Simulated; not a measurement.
## A series of single points on SiC

System: SiC (P-4m2, 4 atoms in the cell).
Method: DFT LDA, scalar-relativistic, plane waves, PAW, PAW set soft_1, no spin polarisation.

The 5 runs differ only in the geometry, by a shift of atoms along one path in a fixed cell. The shift s is measured from run 3: C3 moves along the Cartesian direction (1.00, 0.00, 0.00), and C4 with it in fixed proportion. The structure derives from an entry of the Crystallography Open Database.

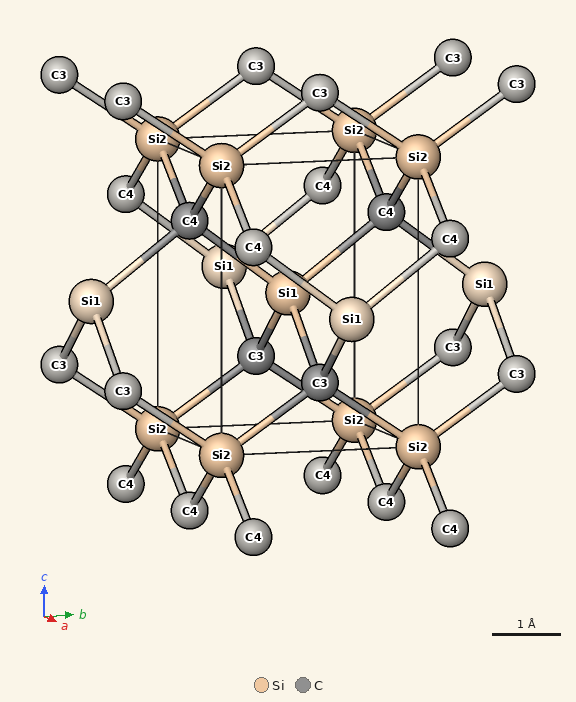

Figure 1. The structure of run 3 (ball-and-stick view of the cell of the calculation, seen slightly off an axis; neighbours outside the cell are drawn fainter; atoms are numbered from 1 in the order of the input).

## Input of run 3
```yaml
crystal:
  lattice:
    - [0.0, -2.1644105396, -2.1644105396]
    - [0.0, 2.1644105396, -2.1644105396]
    - [4.3288210792, 0.0, 0.0]
  atoms:
    - { symbol: Si, position: [0.5, 0.5, 0.5] }
    - { symbol: Si, position: [0.0, 0.0, 0.0] }
    - { symbol: C, position: [0.0, 0.5, 0.2362780191] }
    - { symbol: C, position: [0.5, 0.0, 0.7637219809] }
basis:
  ecutwfc: 520.0
kpoints:
  mp_grid: { grid: [10, 10, 6] }
hamiltonian:
  xc: lda
  pseudopotentials: { kind: paw, paw: { folder: soft_1 } }
scf:
  occupations: { method: gaussian, width: 0.05 }
output:
  forces: true
  stress: true
  eigenvalues: true
```

Command:
```bash
dft run input.yaml --threads 1 --pin off --max-ram 2048MiB --backend cpu --events-out ev --progress --plain --runs-dir out
```

Lattice vectors (Å) and fractional positions of run 3:
```
   0.000000   -2.164411   -2.164411
   0.000000    2.164411   -2.164411
   4.328821    0.000000    0.000000
Si  0.500000  0.500000  0.500000
Si  0.000000  0.000000  0.000000
C  -0.000000  0.500000  0.236278
C   0.500000 -0.000000  0.763722
```

Run 2 differs from it as follows:
```diff
-    - { symbol: C, position: [0.0, 0.5, 0.2362780191] }
-    - { symbol: C, position: [0.5, 0.0, 0.7637219809] }
+    - { symbol: C, position: [0.0, 0.5, 0.2317040255] }
+    - { symbol: C, position: [0.5, 0.0, 0.7682959745] }
```

## Results, with one run withheld

| run | shift s of C3 (Å) | free energy per atom, from the lowest run given (meV) | pressure (GPa) | gap on the mesh (eV) | force along the path (eV/Å) |
| --- | --- | --- | --- | --- | --- |
| 1 | −0.0396 | 71.31 | 1.95 | 1.23 | 5.982 |
| 2 | −0.0198 | ? | ? | ? | ? |
| 3 | 0.0000 | 23.83 | 0.72 | 1.27 | 3.606 |
| 4 | 0.0198 | 8.94 | 0.34 | 1.29 | 2.407 |
| 5 | 0.0396 | 0.00 | 0.11 | 1.30 | 1.205 |

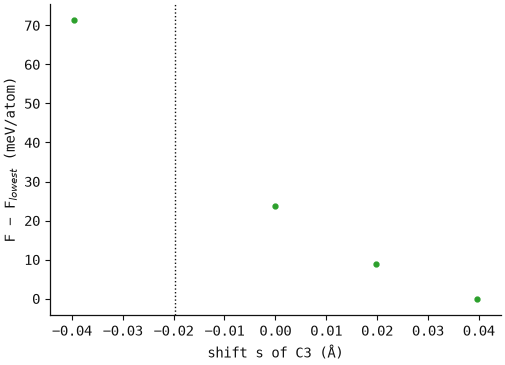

Figure 2. Free energy per atom of the runs given; the dotted line marks run 2.

What should run 2 give?

A quadratic polynomial in the coordinate, fitted to the 4 runs given, misses them by at most 0.01 meV per atom. With x = s − 0.0050, it reads F = 19.508 − 825 x + 7545 x² (meV per atom). At run 2 it gives 44.61 meV per atom, and the run itself gives 44.63. The slope of the fit gives a force −dF/ds of 4.797 eV/Å along the path (summed over the atoms that move), and the printed forces give 4.798 eV/Å. The fit has no minimum inside this range. The gap on the mesh goes, without turning, from 1.23 eV in run 1 to 1.30 eV in run 5; run 2 has 1.25 eV. These are gaps of this functional on this mesh, which can miss the band edges; they aren't the measured gap.

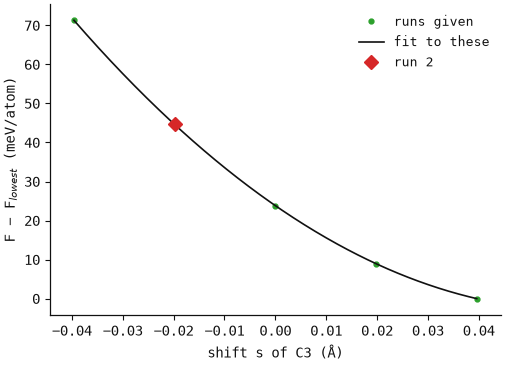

Figure 3. The fit and the withheld run.

## Output, shortened to warnings, some set-up lines, iterations and results (run 2)
```
Warning: [file] the record states the generating functional pbe (its physics header spells it `PBE`), which answers neither for hamiltonian.xc's functional nor for the lda family's — results may be inconsistent (PPs are generated against a specific XC)
Warning: [file] the record states the generating functional pbe (its physics header spells it `PBE`), which answers neither for hamiltonian.xc's functional nor for the lda family's — results may be inconsistent (PPs are generated against a specific XC)
Basis set: ecut = 520 eV, 1061 PW (Γ)
Symmetry: 8 space group operations
k-points: 84 of 600 (time reversal used)
Initial density: superposition of atomic densities (chi_scale 0.1, normalization cell, long waves kept (reshape's long-wave potential 0.01 eV rms))
[...]
SCF iter   1: F=—  HF=-1707.466631 eV  |F-HF|=—  |Δ(HF+E_count)|=         —  Δρ=1.42e-1  dr2=1.00e1  ethr=3.10e-3  ⟨swp⟩=6.1  Hψ=7220  notcnv=0
SCF iter   2: F=—  HF=-1704.485746 eV  |F-HF|=—  |Δ(HF+E_count)|=    2.98e0  Δρ=5.23e-2  dr2=8.35e-1  ethr=3.10e-3  ⟨swp⟩=4.2  Hψ=3355  notcnv=0
SCF iter   3: F=—  HF=-1704.244953 eV  |F-HF|=—  |Δ(HF+E_count)|=   2.41e-1  Δρ=1.95e-2  dr2=8.41e-2  ethr=3.10e-3  ⟨swp⟩=2.7  Hψ=2379  notcnv=0
SCF iter   4: F=—  HF=-1704.230836 eV  |F-HF|=—  |Δ(HF+E_count)|=   1.41e-2  Δρ=4.55e-3  dr2=1.86e-2  ethr=5.26e-4  ⟨swp⟩=2.5  Hψ=1847  notcnv=0
SCF iter   5: F=—  HF=-1704.225098 eV  |F-HF|=—  |Δ(HF+E_count)|=   5.74e-3  Δρ=6.39e-4  dr2=1.27e-4  ethr=1.17e-4  ⟨swp⟩=2.3  Hψ=1851  notcnv=0
SCF iter   6: F=—  HF=-1704.225104 eV  |F-HF|=—  |Δ(HF+E_count)|=   6.14e-6  Δρ=1.48e-4  dr2=5.10e-6  ethr=7.94e-7  ⟨swp⟩=2.2  Hψ=1667  notcnv=0
SCF iter   7: F=—  HF=-1704.225105 eV  |F-HF|=—  |Δ(HF+E_count)|=   1.71e-6  Δρ=1.29e-5  dr2=2.42e-8  ethr=6.25e-10  ⟨swp⟩=5.8  Hψ=7065  notcnv=0
SCF iter   8: F=-1704.225105 eV  HF=-1704.225105 eV  |F-HF|=7.96e-11  |Δ(HF+E_count)|=   2.06e-9  Δρ=1.75e-6  dr2=4.65e-10  ethr=1.51e-10  ⟨swp⟩=2.1  Hψ=3592  notcnv=0
SCF 1 converged in 8 iterations: F = -1704.225105 eV  dr2 = 4.65e-10
SCF converged after 8 iterations
Free energy (F): -1704.225105 eV
Harris-Foulkes:  -1704.225105 eV  (|F-HF|=7.96e-11)
Internal energy: -1704.225105 eV  (E = F + TS)
E sigma→0 (E₀):  -1704.225105 eV
Fermi energy:    10.162222 eV
--- Per-component energies (eV) ---
  E_band       = 57.327886
  E_kinetic    = 268.751566
  E_local      = -193.425341  (includes V_loc(G=0)·N_el)
  E_nonlocal   = 95.072663
  E_hartree    = 63.404922
  E_xc         = -210.465861
  E_vxc        = -218.297595  (∫ρ·V_xc dr)
  E_paw        = -1155.353503  (= ΣΔE_a)
  E_vpaw       = -21.583182  (= ΣTr[D̂ρ^β])
  E_aug_tail   = 0.000021  (compensation charges beyond the density's cutoff)
  E_ewald      = -572.503898
  E_core_change = 0.294327  (= ΣΔE_core)
  E_smearing   = -0.000000  (= −TS)
  E_closure    = 0.000000  (closes the sum)
  Σ components = -1704.225105   (vs F -1704.225105, Δ=0.00e0)
--- Forces (eV/Å), atoms counted from 1 ---
  atom   1  Si     0.00000000     0.00000000    -0.00000000
  atom   2  Si     0.00000000    -0.00000000    -0.00000000
  atom   3  C      2.39921258     0.00000000     0.00000000
  atom   4  C     -2.39921258    -0.00000000     0.00000000
  max |Σ_I F_I| component: 9.02e-17 eV/Å
--- Stress (GPa, compression-positive) ---
       -0.329253       0.000000       0.000000
        0.000000       2.058905       0.000000
        0.000000       0.000000       2.058905
  P = ⅓ Tr σ = 1.2629 GPa (12.629 kbar)
```

Warnings of the run: the PAW datasets were made with another functional.

Run times: 5 timed runs behind this (LDA single point; inputs of 4 atoms) needed 1.9 to 2.1 s of wall time each (median 2.1 s), on one thread of AMD EPYC 9R45 (Zen 5). The hosts were shared with other jobs. The program was a development build.
